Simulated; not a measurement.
# From TiO₂ to SiO₂

System: TiO₂ (9 atoms in the cell).
Method of run A: DFT r2SCAN, scalar-relativistic, plane waves, PAW, no spin polarisation.
System of run B: SiO₂ (P6₄22, 9 atoms in the cell).

On run A: The structure was made by swapping elements on the sites of another compound; it need not be a known phase. On run B: The structure derives from a Materials Project entry. It belongs to a series of runs on one base structure; here: band edges sought over the zone. Text and figures count atoms from 1; the logs count them from 0 in places.

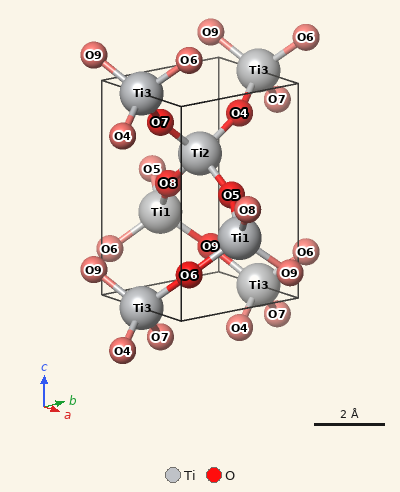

**Figure 1.** The input geometry (ball-and-stick view of the cell of the calculation, seen slightly off an axis; neighbours outside the cell are drawn fainter; atoms are numbered from 1 in the order of the input). An atom can appear more than once, as a periodic image.

**Input, run A**
```yaml
crystal:
  lattice:
    - [5.7110056546, 0.0, 0.0]
    - [-2.8555028273, 4.945875978, 0.0]
    - [0.0, 0.0, 6.2728413892]
  atoms:
    - { symbol: Ti, position: [0.0, 0.5, 0.3333333333] }
    - { symbol: Ti, position: [0.5, 0.5, 0.6666666667] }
    - { symbol: Ti, position: [0.5, 0.0, 0.0] }
    - { symbol: O, position: [0.5750261779, 0.7875130889, 0.8333333333] }
    - { symbol: O, position: [0.7875130889, 0.5750261779, 0.5] }
    - { symbol: O, position: [0.7875130889, 0.2124869111, 0.1666666667] }
    - { symbol: O, position: [0.4249738221, 0.2124869111, 0.8333333333] }
    - { symbol: O, position: [0.2124869111, 0.4249738221, 0.5] }
    - { symbol: O, position: [0.2124869111, 0.7875130889, 0.1666666667] }
basis:
  ecutwfc: 500
kpoints:
  mp_grid: { grid: [6, 6, 4] }
  band_path: { path: [VBM, CBM], npoints: 2 }
hamiltonian:
  xc: r2scan
scf:
  occupations: { method: gaussian, width: 0.02 }
output:
  forces: true
  stress: true
  eigenvalues: true
checkpoint:
  read: start.run
  write: ck
  compress: false
  write_wavefunctions: false
  write_every: 100000
```

Command:
```bash
dft run input.yaml --threads 2 --pin off --max-ram 5120MiB --backend cpu --events-out ev --progress --plain --runs-dir out
```

Hardware: 2 threads of AMD EPYC (Zen 3), 32 GiB of memory available, shared host.

**Output, shortened to warnings, some set-up lines, iterations and results (run A)**
```
Basis set: ecut = 500 eV, 4487 PW (Γ), exchange–correlation on 180×180×192 points (64 copies of the dense FFT grid, shifted against one another)
Symmetry: 12 space group operations
k-points: 21 of 144 (time reversal used)
Initial density: read from a saved state, or passed on in memory by an earlier SCF of this step, an earlier step, the calling program or the single point that the run made first
[...]
SCF iter   1: F=—  HF=-10937.748124 eV  |F-HF|=—  |Δ(HF+E_count)|=         —  Δρ=2.73e-7  dr2=1.46e-10  dr2_τ=1.40e-11  ethr=4.38e-9  ⟨swp⟩=3.9  Hψ=6633  notcnv=0
SCF iter   2: F=-10937.748124 eV  HF=-10937.748124 eV  |F-HF|=1.49e-10  |Δ(HF+E_count)|=   2.09e-9  Δρ=3.26e-7  dr2=1.95e-10  dr2_τ=2.91e-11  ethr=1.00e-12  ⟨swp⟩=6.1  …
SCF 1 converged in 2 iterations: F = -10937.748124 eV  dr2 = 1.95e-10
NSCF: frozen V_eff on 28 k-points
NSCF: frozen V_eff on 28 k-points
NSCF: frozen V_eff on 28 k-points
NSCF: frozen V_eff on 28 k-points
NSCF: frozen V_eff on 1 k-points
NSCF: frozen V_eff on 12 k-points
NSCF: frozen V_eff on 6 k-points
NSCF: frozen V_eff on 6 k-points
NSCF: frozen V_eff on 1 k-points
NSCF: frozen V_eff on 3 k-points
SCF converged after 2 iterations
Free energy (F): -10937.748124 eV
Harris-Foulkes:  -10937.748124 eV  (|F-HF|=1.49e-10)
Internal energy: -10937.748124 eV  (E = F + TS)
E sigma→0 (E₀):  -10937.748124 eV
Fermi energy:    2.405496 eV
--- Per-component energies (eV) ---
  E_band       = -1165.684798
  E_kinetic    = 1873.993481
  E_local      = -8192.857563  (includes V_loc(G=0)·N_el)
  E_nonlocal   = 292.029165
  E_hartree    = 3289.321455
  E_xc         = -718.858840
  E_vxc        = -1036.266871  (∫ρ·V_xc dr)
  E_paw        = -4124.610091  (= ΣΔE_a)
  E_vpaw       = -752.802003  (= ΣTr[D̂ρ^β])
  E_aug_tail   = 0.006198  (compensation charges beyond the density's cutoff)
  E_vtau       = 71.569812  (kinetic-family band-sum trace: ∫τ·v_τ [+ j·A + Jᵃ·Aᵃ] dr)
  E_ewald      = -3355.819910
  E_core_change = -0.952017  (= ΣΔE_core)
  E_smearing   = -0.000000  (= −TS)
  E_closure    = -0.000000  (closes the sum)
  Σ components = -10937.748124   (vs F -10937.748124, Δ=0.00e0)
--- Forces (eV/Å), atoms counted from 1 ---
  atom   1  Ti     0.00000000    -0.00000000     0.00000000
  atom   2  Ti    -0.00000000    -0.00000000    -0.00000000
  atom   3  Ti     0.00000000     0.00000000     0.00000000
  atom   4  O      0.00649945     0.00375246     0.00000000
  atom   5  O      0.00000000     0.00750492    -0.00000000
  atom   6  O      0.00649945    -0.00375246    -0.00000000
  atom   7  O     -0.00649945    -0.00375246    -0.00000000
  atom   8  O     -0.00000000    -0.00750492     0.00000000
  atom   9  O     -0.00649945     0.00375246     0.00000000
  max |Σ_I F_I| component: 5.42e-18 eV/Å
--- Stress (GPa, compression-positive) ---
        0.036617       0.000000      -0.000000
       -0.000000       0.036617      -0.000000
       -0.000000      -0.000000       0.041991
  P = ⅓ Tr σ = 0.0384 GPa (0.384 kbar)
```

The input of run B differs as follows (lines with − go, lines with + come):
```diff
-    - [5.7110056546, 0.0, 0.0]
-    - [-2.8555028273, 4.945875978, 0.0]
-    - [0.0, 0.0, 6.2728413892]
+    - [5.0596778134, 0.0, 0.0]
+    - [-2.5298389067, 4.3818095213, 0.0]
+    - [0.0, 0.0, 5.5410855914]
-    - { symbol: Ti, position: [0.0, 0.5, 0.3333333333] }
-    - { symbol: Ti, position: [0.5, 0.5, 0.6666666667] }
-    - { symbol: Ti, position: [0.5, 0.0, 0.0] }
-    - { symbol: O, position: [0.5750261779, 0.7875130889, 0.8333333333] }
-    - { symbol: O, position: [0.7875130889, 0.5750261779, 0.5] }
-    - { symbol: O, position: [0.7875130889, 0.2124869111, 0.1666666667] }
-    - { symbol: O, position: [0.4249738221, 0.2124869111, 0.8333333333] }
-    - { symbol: O, position: [0.2124869111, 0.4249738221, 0.5] }
-    - { symbol: O, position: [0.2124869111, 0.7875130889, 0.1666666667] }
+    - { symbol: Si, position: [0.0, 0.5, 0.3333333333] }
+    - { symbol: Si, position: [0.5, 0.5, 0.6666666667] }
+    - { symbol: Si, position: [0.5, 0.0, 0.0] }
+    - { symbol: O, position: [0.5834989521, 0.791749476, 0.8333333333] }
+    - { symbol: O, position: [0.791749476, 0.5834989521, 0.5] }
+    - { symbol: O, position: [0.791749476, 0.208250524, 0.1666666667] }
+    - { symbol: O, position: [0.4165010479, 0.208250524, 0.8333333333] }
+    - { symbol: O, position: [0.208250524, 0.4165010479, 0.5] }
+    - { symbol: O, position: [0.208250524, 0.791749476, 0.1666666667] }
```

What does this change do to the results?

The total energies belong to different systems, so their difference says nothing on which is more stable or more accurate. The gap on the mesh goes from 3.90 to 6.30 eV. The volume per atom goes from 19.69 to 13.65 Å³. The plane waves at Γ go from 4487 to 3147. On the same kind of shared host run B took about 0.64 times as long.

**Output, shortened to warnings, some set-up lines, iterations and results (run B)**
```
Basis set: ecut = 500 eV, 3147 PW (Γ), exchange–correlation on 160×160×180 points (64 copies of the dense FFT grid, shifted against one another)
Symmetry: 12 space group operations
k-points: 21 of 144 (time reversal used)
Initial density: read from a saved state, or passed on in memory by an earlier SCF of this step, an earlier step, the calling program or the single point that the run made first
[...]
SCF iter   1: F=—  HF=-5340.197066 eV  |F-HF|=—  |Δ(HF+E_count)|=         —  Δρ=1.63e-6  dr2=2.10e-9  dr2_τ=3.68e-10  ethr=1.87e-7  ⟨swp⟩=3.6  Hψ=5862  notcnv=0
SCF iter   2: F=-5340.197066 eV  HF=-5340.197066 eV  |F-HF|=1.17e-9  |Δ(HF+E_count)|=   3.59e-8  Δρ=1.37e-6  dr2=1.49e-9  dr2_τ=4.92e-10  ethr=4.38e-12  ⟨swp⟩=8.5  Hψ=3325  …
SCF 1 converged in 2 iterations: F = -5340.197066 eV  dr2 = 1.49e-9
NSCF: frozen V_eff on 28 k-points
NSCF: frozen V_eff on 28 k-points
NSCF: frozen V_eff on 28 k-points
NSCF: frozen V_eff on 28 k-points
NSCF: frozen V_eff on 11 k-points
NSCF: frozen V_eff on 8 k-points
NSCF: frozen V_eff on 13 k-points
NSCF: frozen V_eff on 8 k-points
NSCF: frozen V_eff on 8 k-points
NSCF: frozen V_eff on 1 k-points
NSCF: frozen V_eff on 3 k-points
SCF converged after 2 iterations
Free energy (F): -5340.197066 eV
Harris-Foulkes:  -5340.197066 eV  (|F-HF|=1.17e-9)
Internal energy: -5340.197066 eV  (E = F + TS)
E sigma→0 (E₀):  -5340.197066 eV
Fermi energy:    4.549983 eV
--- Per-component energies (eV) ---
  E_band       = -278.556569
  E_kinetic    = 1215.922377
  E_local      = -3181.110714  (includes V_loc(G=0)·N_el)
  E_nonlocal   = 353.991478
  E_hartree    = 1157.971784
  E_xc         = -599.910544
  E_vxc        = -794.194739  (∫ρ·V_xc dr)
  E_paw        = -2526.116989  (= ΣΔE_a)
  E_vpaw       = -239.194194  (= ΣTr[D̂ρ^β])
  E_aug_tail   = 0.006285  (compensation charges beyond the density's cutoff)
  E_vtau       = 50.081217  (kinetic-family band-sum trace: ∫τ·v_τ [+ j·A + Jᵃ·Aᵃ] dr)
  E_ewald      = -1760.529797
  E_core_change = -0.420944  (= ΣΔE_core)
  E_smearing   = -0.000000  (= −TS)
  E_closure    = -0.000000  (closes the sum)
  Σ components = -5340.197066   (vs F -5340.197066, Δ=0.00e0)
--- Forces (eV/Å), atoms counted from 1 ---
  atom   1  Si     0.00000000     0.00000000     0.00000000
  atom   2  Si     0.00000000    -0.00000000     0.00000000
  atom   3  Si    -0.00000000    -0.00000000     0.00000000
  atom   4  O     -0.00112532    -0.00064970    -0.00000000
  atom   5  O      0.00000000    -0.00129940    -0.00000000
  atom   6  O     -0.00112532     0.00064970    -0.00000000
  atom   7  O      0.00112532     0.00064970    -0.00000000
  atom   8  O     -0.00000000     0.00129940     0.00000000
  atom   9  O      0.00112532    -0.00064970     0.00000000
  max |Σ_I F_I| component: 2.83e-17 eV/Å
--- Stress (GPa, compression-positive) ---
       -0.029900       0.000000      -0.000000
        0.000000      -0.029900      -0.000000
       -0.000000      -0.000000      -0.029550
  P = ⅓ Tr σ = -0.0298 GPa (-0.298 kbar)
```

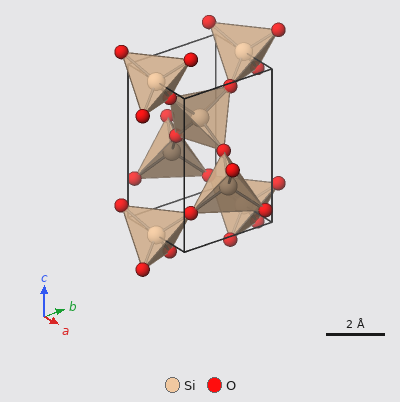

**Figure 2.** The input structure of run B (polyhedral view of the cell of the calculation, seen slightly off an axis; polyhedra are completed across the faces of the cell). An atom can appear more than once, as a periodic image.

**The two runs side by side**

```tsv
quantity	run A	run B
outcome	converged	converged
free energy per atom (eV)	−1215.3053	−593.3552
gap on the mesh (eV)	3.90	6.30
pressure (GPa)	0.04	−0.03
volume per atom (Å³)	19.69	13.65
largest force (eV/Å)	0.008	0.001
irreducible k-points	21	21
plane waves at Γ	4487	3147
wall time (shared host)	59 s	38 s
```
